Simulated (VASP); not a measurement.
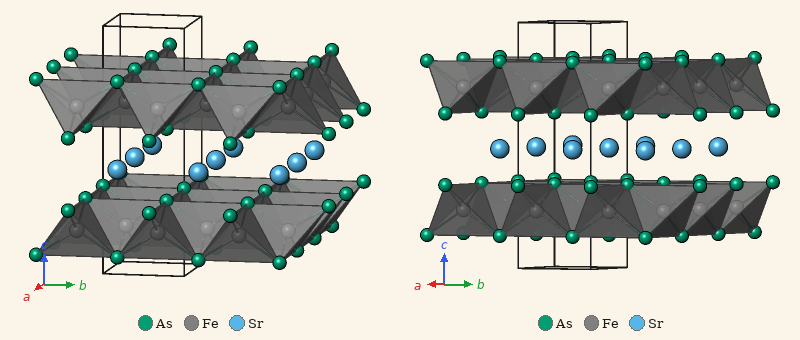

Polyhedra are drawn about Fe (bonds: As–Fe below 2.6 Å); other atoms are plain spheres. Two views of the same piece.

System SrFe2As2 (space group I4/mmm, No. 139); source of the atomic positions: the end point of a relaxation with VASP Kohn-Sham DFT of a periodic cell, BLYP with D3, VASP PAW PBE potentials, recommended in VASP.

Sharing among the drawn polyhedra:

| site | polyhedron | corner-sharing neighbours | edge-sharing | face-sharing | bond (Å) |
| --- | --- | --- | --- | --- | --- |
| Fe | FeAs4 tetrahedron | 4 | 4 | 0 | 2.33 |

They form layers of corner- and edge-sharing tetrahedra parallel to (001). Their corner atoms also have Sr as close neighbours (those links are not drawn).

Timing: the BLYP+D3 cell relaxation behind this (5 atoms in its input) took 48 min of wall time on one MPI rank of Intel Xeon 6975P-C (Granite Rapids). The host was shared with other jobs, which can slow a run.
